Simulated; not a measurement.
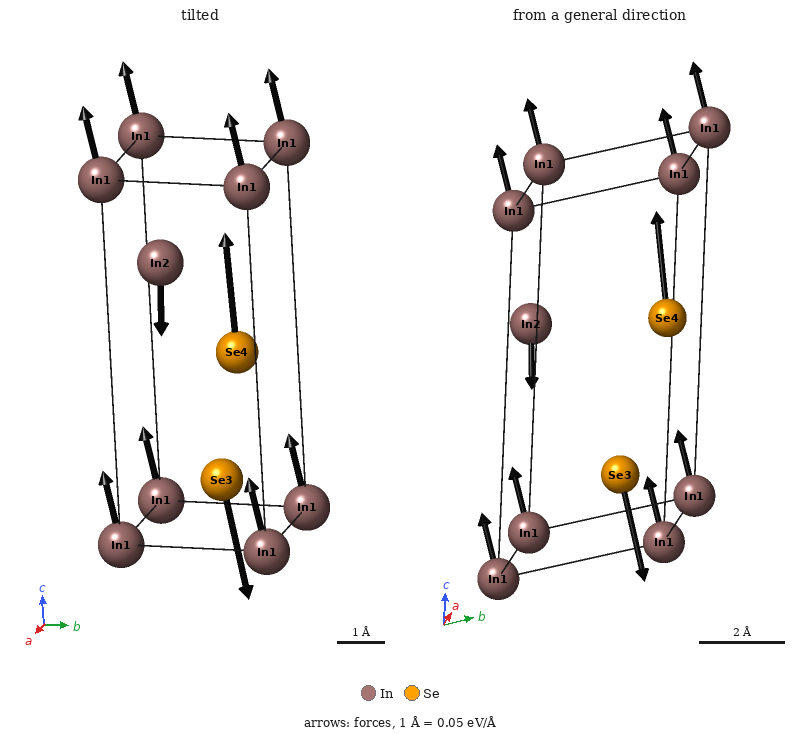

Spheres-only drawing of the structure, looking slightly off an axis and from a general direction. The frame is the cell (the run's own, in a reduced setting); atoms at its boundary are shown with their periodic copies. The arrows are the computed forces on the atoms.

System: InSe. Calculation details: DFT, HSE06, plane waves, PAW; an energy cutoff of 420 eV, k-points about 0.30 Å⁻¹ apart, Fermi-Dirac smearing of 0.02 eV, no spin polarisation.

Judging by the arrows, is the geometry relaxed?

No. The atoms still feel forces of up to about 0.11 eV/Å, above a usual threshold of 0.01 to 0.03 eV/Å.

Average the force magnitudes by element.

Mean magnitudes: about In 0.059 eV/Å, Se 0.11 eV/Å.

The cell started as a structure based on an entry of the Crystallography Open Database. The cell was then strained or its atoms displaced on purpose. It was run through an electronic-structure code as a DFT input.

Time and hardware: the HSE06 single point behind this (4 atoms in its input) took 6.7 min of wall time on 4 threads of AMD EPYC 9R45 (Zen 5), with a peak memory of 4.2 GiB. The host was shared, and the program was a development build.
